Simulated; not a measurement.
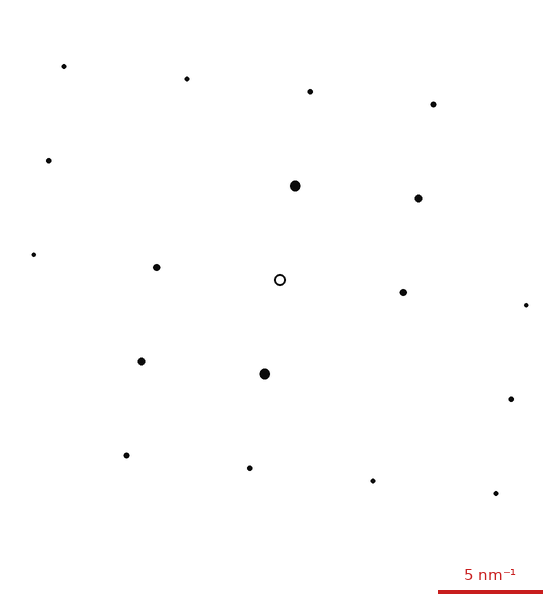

Kinematic zone-axis pattern, calculated for 200 keV electrons with B = 0.8 Å².

It belongs to Ti, space group P6_3/mmc (No. 194), a = 2.86 Å, c = 4.54 Å (hexagonal axes). Structure: the geometry relaxed with DFT, LDA (PW92), plane waves (420 eV) with PAW, scalar-relativistic.

> Measure the pattern against the scale bar and name the zone.

The spots form an oblique net whose two shortest vectors correspond to d = 2.18 Å and 1.67 Å, 86.7° apart. They index as 0 -1 1 and -1 1 2, so the zone axis is ±[311] (or an equivalent direction of <311>).

Timing: a run of the calculation behind this (2 atoms in its input) needed 8.8 s on 4 threads (processor not recorded). The program was a development build.
